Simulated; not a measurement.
A series of calculations on BiTe

### Relaxation

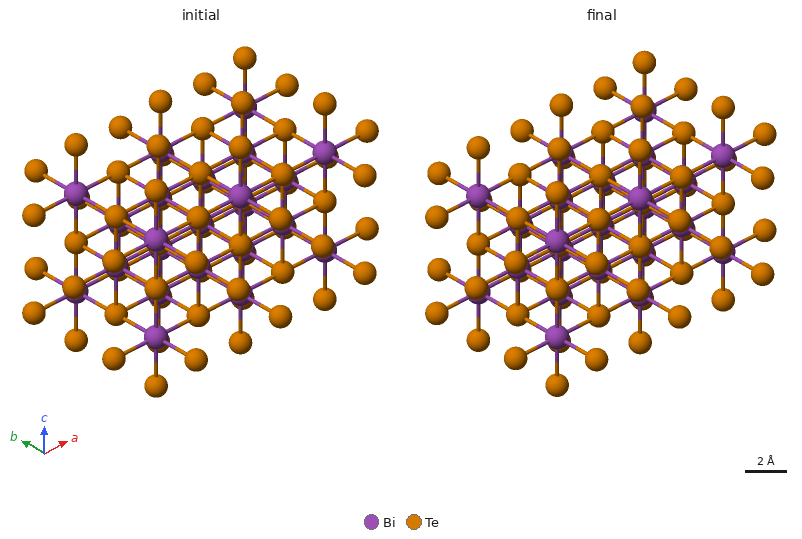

The structure of solid BiTe (set up in Fm-3m) before (left) and after (right) a relaxation, at one scale.

Style: ball-and-stick. Shown: the conventional cell (4 times the calculation's cell), repeated 2 × 1 × 1 with one cell outlined, from a free direction. Lengths and directions refer to the drawn axes.

Case: relaxed at 50 GPa.

Computed with an electronic-structure code, DFT PBEsol, scalar-relativistic, plane waves, PAW.

Input file:
```yaml
crystal:
  lattice:
    - [0.0, 2.8578284805, 2.8578284805]
    - [2.8578284805, 0.0, 2.8578284805]
    - [2.8578284805, 2.8578284805, 0.0]
  atoms:
    - { symbol: Bi, position: [0.0, 0.0, 0.0] }
    - { symbol: Te, position: [0.5, 0.5, 0.5] }
basis:
  ecutwfc: 420
kpoints:
  mp_grid: { grid: [12, 12, 12] }
hamiltonian:
  xc: pbesol
scf:
  occupations: { method: gaussian, width: 0.1 }
output:
  forces: true
  stress: true
  eigenvalues: true
relax:
  adjacent_minimum: "off"
  f_tol: 0.008
  max_steps: 50
  cell: { stress_tol: 0.08, p_target: 50.0 }
```

Command:
```bash
dft run input.yaml --threads 1 --pin off --max-ram 2560MiB --backend cpu --events-out ev --progress --plain --runs-dir out
```

Describe what moved and what it gained.

The atoms keep their places relative to the cell (all moves are under 0.005 Å). Cell: a = b = c 5.716 → 5.626 Å (−1.6 %). Volume −4.6 %. Some distances before and after: Bi1–Te2 2.858 → 2.813 Å. The space group stays Fm-3m (No. 225). After 2 accepted moves (4 points after the start) the energy has risen by 301 meV per atom. With the target pressure of 50 GPa, the enthalpy E + pV changes by −36.8 meV per atom. All forces vanish by symmetry, so only the cell relaxes. The pressure goes from 39.39 to 50.08 GPa. The line search rejected the trial step at point 1 of the run, counted from 0. The SCF was repeated once at an unchanged geometry on a basis and grid sized afresh for the cell, which shifted the energy by 0.4 meV per atom at most.

### Relaxation

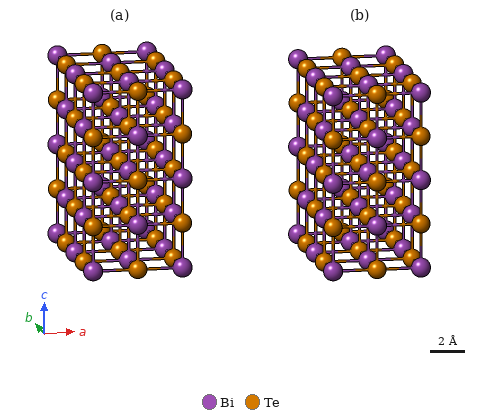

The structure of a crystal of BiTe (set up in Fm-3m) before (left) and after (right) a relaxation, at one scale.

Style: ball-and-stick. Shown: the conventional cell (4 times the calculation's cell), repeated 1 × 2 × 2 with one cell outlined, slightly off an axis. Lengths and directions refer to the drawn axes.

Case: relaxed at 90 GPa.

Method: DFT PBEsol, scalar-relativistic, plane waves, PAW.

Input
```yaml
crystal:
  lattice:
    - [0.0, 2.7388885143, 2.7388885143]
    - [2.7388885143, 0.0, 2.7388885143]
    - [2.7388885143, 2.7388885143, 0.0]
  atoms:
    - { symbol: Bi, position: [0.0, 0.0, 0.0] }
    - { symbol: Te, position: [0.5, 0.5, 0.5] }
basis:
  ecutwfc: 420
kpoints:
  mp_grid: { grid: [14, 14, 14] }
hamiltonian:
  xc: pbesol
scf:
  occupations: { method: gaussian, width: 0.1 }
output:
  forces: true
  stress: true
  eigenvalues: true
relax:
  adjacent_minimum: "off"
  f_tol: 0.008
  max_steps: 50
  cell: { stress_tol: 0.08, p_target: 90.0 }
```

Command:
```bash
dft run input.yaml --threads 1 --pin off --max-ram 2560MiB --backend cpu --events-out ev --progress --plain --runs-dir out
```

**What changed between the two?**

No atom moves by more than 0.005 Å relative to the cell. The drawn cell changes as follows: a = b = c 5.478 → 5.381 Å (−1.8 %); the volume changes by −5.2 %. Near-neighbour distances that change, for instance: Bi1–Te2 2.739 → 2.691 Å. The space group stays Fm-3m (No. 225). The energy rises by 1.081 eV per cell of the calculation in 2 accepted moves (4 points after the start). With the target pressure of 90 GPa, the enthalpy E + pV changes by −0.120 eV per cell of the calculation. All forces vanish by symmetry, so only the cell relaxes. The pressure goes from 72.39 to 90.07 GPa. The line search rejected the trial step at point 1 of the run, counted from 0. At 1 point the geometry stayed and the basis and grid were re-selected for the new cell (energy shift of 1.0 meV per cell of the calculation at most each time). The run took 46 s on 1 thread of Intel(R) Xeon(R) Processor @ 2.50GHz (Skylake/Cascade Lake), on a shared host, peak memory 0.42 GiB.

### Series

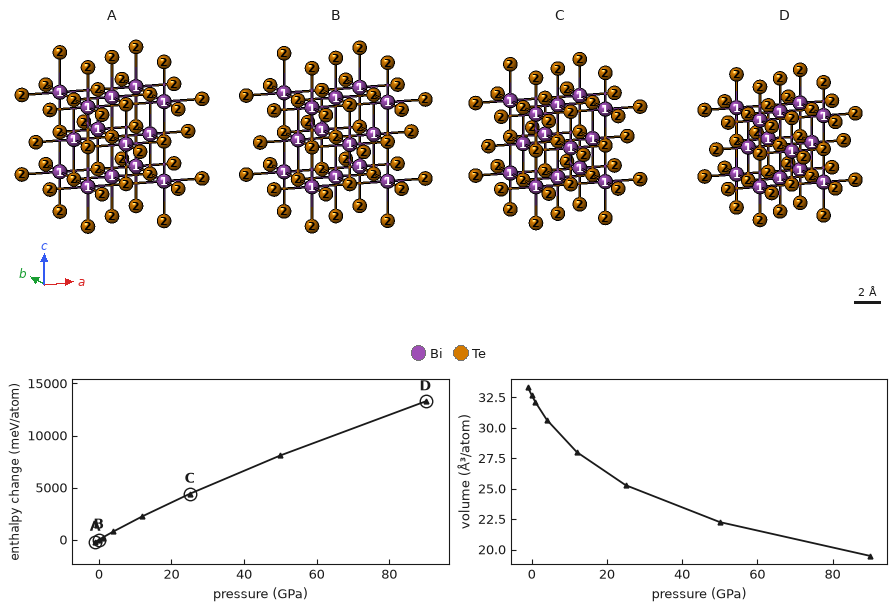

Members of a series of calculations on crystalline BiTe (set up in Fm-3m), marked on the first curve. A ball-and-stick model of the conventional cell (4 times the calculation's cell), seen slightly off an axis. Lengths and directions refer to the drawn axes.

Theory: DFT PBEsol, scalar-relativistic, plane waves, PAW. Settings: plane-wave cutoff 420 eV; occupations gaussian; smearing width 0.1 eV; no spin polarisation. The k-mesh is chosen for each cell (12×12×12, 14×14×14).

How does the crystal respond to pressure?

Answer. The structure is relaxed at several pressures. A (pressure −1.0 GPa): enthalpy change −206 meV/atom, volume 33.32 Å³ per atom. B (pressure 0.0 GPa): enthalpy change 0.0 meV/atom, volume 32.68 Å³ per atom. C (pressure 25.0 GPa): enthalpy change 4401 meV/atom, volume 25.28 Å³ per atom. D (pressure 90.0 GPa): enthalpy change 13276 meV/atom, volume 19.48 Å³ per atom. The rest compares A with D. The drawn cell changes as follows: a = b = c 6.436 → 5.381 Å (−16.4 %); the volume changes by −41.6 %. Among the bonded contacts that change: Bi–Te 3.218 → 2.691 Å.
